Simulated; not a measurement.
**A series of single points on Ti3Al5**

System: Ti3Al5 (8 atoms in the cell).
Method: DFT r2SCAN, scalar-relativistic, plane waves, PAW, no spin polarisation.

The 7 runs differ only in the geometry, by a shift of atoms along one path in a fixed cell. The shift s is measured from run 4: Al8 moves along the Cartesian direction (0.71, 0.71, 0.00), and Ti1, Ti2, Ti3, Al4, Al5, Al6 and Al7 with it in fixed proportion. The structure derives from a Materials Project entry.

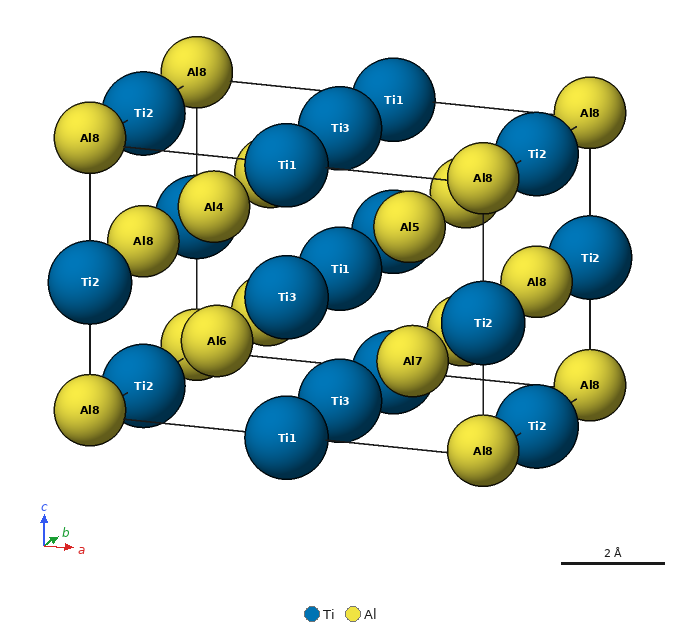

Figure 1. The structure of run 4 (spheres-only view of the cell 2 times as large as that of the calculation, set on its symmetry axes, seen slightly off an axis; atoms are numbered from 1 in the order of the input). An atom can appear more than once, as a periodic image.

## Input of run 4
```yaml
crystal:
  lattice:
    - [3.8982868572, 0.0, 0.0]
    - [0.0, 3.8982868572, 0.0]
    - [0.0, 0.0, 8.3249319435]
  atoms:
    - { symbol: Ti, position: [-0.0062096323, -0.0062096323, 0.5] }
    - { symbol: Ti, position: [0.4893184688, 0.4893184688, 0.0] }
    - { symbol: Ti, position: [0.5091714555, 0.5091714555, 0.5] }
    - { symbol: Al, position: [-0.0160699705, 0.5127144645, 0.2513308222] }
    - { symbol: Al, position: [-0.0160699705, 0.5127144645, 0.7486691778] }
    - { symbol: Al, position: [0.5127144645, -0.0160699705, 0.2513308222] }
    - { symbol: Al, position: [0.5127144645, -0.0160699705, 0.7486691778] }
    - { symbol: Al, position: [0.0204062748, 0.0204062748, 0.0] }
basis:
  ecutwfc: 500
kpoints:
  mp_grid: { grid: [10, 10, 6] }
hamiltonian:
  xc: r2scan
scf:
  occupations: { method: gaussian, width: 0.15 }
output:
  forces: true
  stress: true
  eigenvalues: true
```

Command:
```bash
dft run input.yaml --threads 2 --pin off --max-ram 5120MiB --backend cpu --events-out ev --progress --plain --runs-dir out
```

Lattice vectors (Å) and fractional positions of run 4:
```
   3.898287    0.000000    0.000000
   0.000000    3.898287    0.000000
   0.000000    0.000000    8.324932
Ti -0.006210 -0.006210  0.500000
Ti  0.489318  0.489318  0.000000
Ti  0.509171  0.509171  0.500000
Al -0.016070  0.512714  0.251331
Al -0.016070  0.512714  0.748669
Al  0.512714 -0.016070  0.251331
Al  0.512714 -0.016070  0.748669
Al  0.020406  0.020406  0.000000
```

Run 2 differs from it as follows:
```diff
-    - { symbol: Ti, position: [-0.0062096323, -0.0062096323, 0.5] }
-    - { symbol: Ti, position: [0.4893184688, 0.4893184688, 0.0] }
-    - { symbol: Ti, position: [0.5091714555, 0.5091714555, 0.5] }
-    - { symbol: Al, position: [-0.0160699705, 0.5127144645, 0.2513308222] }
-    - { symbol: Al, position: [-0.0160699705, 0.5127144645, 0.7486691778] }
-    - { symbol: Al, position: [0.5127144645, -0.0160699705, 0.2513308222] }
-    - { symbol: Al, position: [0.5127144645, -0.0160699705, 0.7486691778] }
-    - { symbol: Al, position: [0.0204062748, 0.0204062748, 0.0] }
+    - { symbol: Ti, position: [0.0082795097, 0.0082795097, 0.5] }
+    - { symbol: Ti, position: [0.5142420415, 0.5142420415, 0.0] }
+    - { symbol: Ti, position: [0.4877713927, 0.4877713927, 0.5] }
+    - { symbol: Al, position: [0.0214266273, 0.4830473806, 0.2513308222] }
+    - { symbol: Al, position: [0.0214266273, 0.4830473806, 0.7486691778] }
+    - { symbol: Al, position: [0.4830473806, 0.0214266273, 0.2513308222] }
+    - { symbol: Al, position: [0.4830473806, 0.0214266273, 0.7486691778] }
+    - { symbol: Al, position: [-0.0272083664, -0.0272083664, 0.0] }
```

## Results, with one run withheld

```csv
run,shift s of Al8 (Å),"free energy per atom, from the lowest run given (meV)",pressure (GPa),force along the path (eV/Å)
1,−0.4125,265.18,6.36,16.364
2,−0.2625,?,?,?
3,−0.0750,0.00,0.11,−1.552
4,0.0000,29.68,0.87,−4.840
5,0.0750,92.47,2.41,−8.681
6,0.1125,138.33,3.50,−10.931
7,0.1500,195.40,4.81,−13.472
```

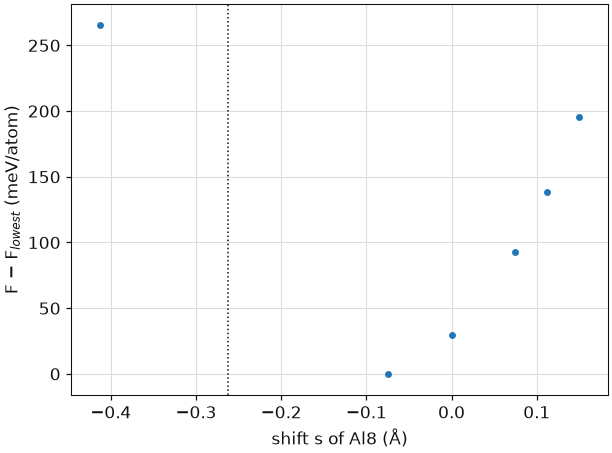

Figure 2. Free energy per atom of the runs given; the dotted line marks run 2.

Estimate the energy of run 2 from the others.

A cubic polynomial in the coordinate, fitted to the 6 runs given, misses them by at most 0.99 meV per atom. With x = s + 0.0250, it reads F = 15.382 + 453.46 x + 3134.5 x² + 776.28 x³ (meV per atom). At run 2 it gives 74.09 meV per atom, and the run itself gives 56.58. The slope of the fit gives a force −dF/ds of 7.233 eV/Å along the path (summed over the atoms that move), and the printed forces give 6.667 eV/Å. The fit has its minimum at s = −0.0994 Å. The fit misses that run by 17.51 meV per atom.

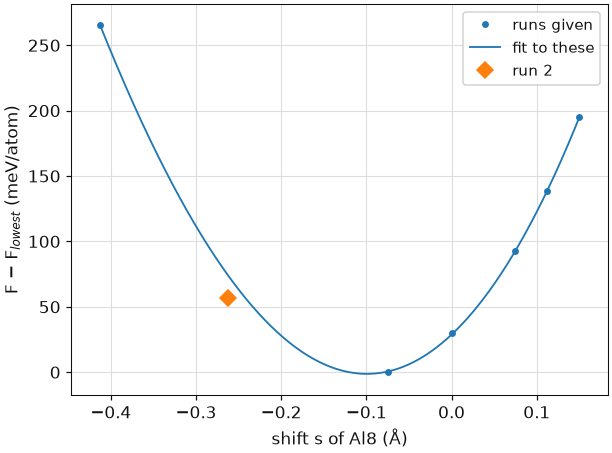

Figure 3. The fit and the withheld run.

## Output, shortened to warnings, some set-up lines, iterations and results (run 2)
```
Basis set: ecut = 500 eV, 3175 PW (Γ), exchange–correlation on 120×120×256 points (64 copies of the dense FFT grid, shifted against one another)
Symmetry: 4 space group operations
k-points: 124 of 600 (time reversal used)
Initial density: superposition of atomic densities (neutral atoms: chi_scale 0, normalization atom), corrected by the library's trained network
[...]
SCF iter   1: F=—  HF=-10218.145470 eV  |F-HF|=—  |Δ(HF+E_count)|=         —  Δρ=1.62e-2  dr2=6.97e-1  dr2_τ=7.82e-2  ethr=1.77e-3  ⟨swp⟩=6.6  Hψ=19779  notcnv=0
SCF iter   2: F=—  HF=-10218.251330 eV  |F-HF|=—  |Δ(HF+E_count)|=   1.06e-1  Δρ=1.39e-2  dr2=4.42e-1  dr2_τ=3.05e-2  ethr=1.37e-3  ⟨swp⟩=3.3  Hψ=8749  notcnv=0  defer=251
SCF iter   3: F=—  HF=-10218.223683 eV  |F-HF|=—  |Δ(HF+E_count)|=   2.76e-2  Δρ=3.60e-3  dr2=4.13e-2  dr2_τ=8.92e-4  ethr=8.66e-4  ⟨swp⟩=2.2  Hψ=5431  notcnv=0  defer=252
SCF iter   4: F=—  HF=-10218.222757 eV  |F-HF|=—  |Δ(HF+E_count)|=   9.26e-4  Δρ=1.83e-3  dr2=5.29e-3  dr2_τ=2.03e-4  ethr=8.10e-5  ⟨swp⟩=1.2  Hψ=4043  notcnv=0  defer=249
SCF iter   5: F=—  HF=-10218.223641 eV  |F-HF|=—  |Δ(HF+E_count)|=   8.84e-4  Δρ=2.35e-3  dr2=1.50e-2  dr2_τ=5.73e-4  ethr=1.04e-5  ⟨swp⟩=2.0  Hψ=6778  notcnv=0  defer=249  …
SCF iter   6: F=—  HF=-10218.222674 eV  |F-HF|=—  |Δ(HF+E_count)|=   9.67e-4  Δρ=3.56e-4  dr2=1.56e-4  dr2_τ=6.77e-6  ethr=1.04e-5  ⟨swp⟩=2.0  Hψ=4898  notcnv=0  defer=249
SCF iter   7: F=—  HF=-10218.222665 eV  |F-HF|=—  |Δ(HF+E_count)|=   9.89e-6  Δρ=8.47e-5  dr2=1.00e-5  dr2_τ=9.30e-7  ethr=3.06e-7  ⟨swp⟩=2.0  Hψ=5500  notcnv=0  defer=248
SCF iter   8: F=—  HF=-10218.222665 eV  |F-HF|=—  |Δ(HF+E_count)|=   1.14e-7  Δρ=2.29e-5  dr2=1.20e-6  dr2_τ=3.23e-8  ethr=1.97e-8  ⟨swp⟩=2.0  Hψ=4936  notcnv=0  defer=248
SCF iter   9: F=-10218.222665 eV  HF=-10218.222665 eV  |F-HF|=5.62e-8  |Δ(HF+E_count)|=   5.84e-8  Δρ=5.64e-6  dr2=7.93e-8  dr2_τ=2.05e-9  ethr=1.96e-10  ⟨swp⟩=8.8  Hψ=17472  …
SCF 1 converged in 9 iterations: F = -10218.222665 eV  dr2 = 7.93e-8
SCF converged after 9 iterations
Free energy (F): -10218.222665 eV
Harris-Foulkes:  -10218.222665 eV  (|F-HF|=5.62e-8)
Internal energy: -10218.168521 eV  (E = F + TS)
E sigma→0 (E₀):  -10218.195593 eV
Entropy (-TS):   -0.054144 eV (-6.768 meV/atom)
Fermi energy:    10.554361 eV
--- Per-component energies (eV) ---
  E_band       = -521.323909
  E_kinetic    = 941.756575
  E_local      = -3687.050407  (includes V_loc(G=0)·N_el)
  E_nonlocal   = 74.344827
  E_hartree    = 1618.202085
  E_xc         = -465.812085
  E_vxc        = -558.722398  (∫ρ·V_xc dr)
  E_paw        = -5538.932240  (= ΣΔE_a)
  E_vpaw       = -561.592012  (= ΣTr[D̂ρ^β])
  E_aug_tail   = 0.000273  (compensation charges beyond the density's cutoff)
  E_vtau       = 33.534709  (kinetic-family band-sum trace: ∫τ·v_τ [+ j·A + Jᵃ·Aᵃ] dr)
  E_ewald      = -3159.616637
  E_core_change = -1.060912  (= ΣΔE_core)
  E_smearing   = -0.054144  (= −TS)
  E_closure    = -0.000000  (closes the sum)
  Σ components = -10218.222665   (vs F -10218.222665, Δ=0.00e0)
--- Forces (eV/Å), atoms counted from 1 ---
  atom   1  Ti    -0.61455356    -0.61455356     0.00000000
  atom   2  Ti    -1.08932352    -1.08932352     0.00000000
  atom   3  Ti     0.89140597     0.89140597     0.00000000
  atom   4  Al    -0.92672592     0.75445872    -0.07595882
  atom   5  Al    -0.92672592     0.75445872     0.07595882
  atom   6  Al     0.75445872    -0.92672592    -0.07595882
  atom   7  Al     0.75445872    -0.92672592     0.07595882
  atom   8  Al     1.15698176     1.15698176     0.00000000
  max |Σ_I F_I| component: 2.37e-5 eV/Å
--- Stress (GPa, compression-positive) ---
        2.164985      -0.409055       0.000000
       -0.409055       2.164985       0.000000
        0.000000       0.000000       0.278509
  P = ⅓ Tr σ = 1.5362 GPa (15.362 kbar)
```

Time and hardware: 7 timed runs behind this (r2SCAN single point; inputs of 8 atoms) needed 23 s of wall time each, on 2 threads of Intel Xeon 6975P-C (Granite Rapids). The hosts were shared, and the program was a development build.
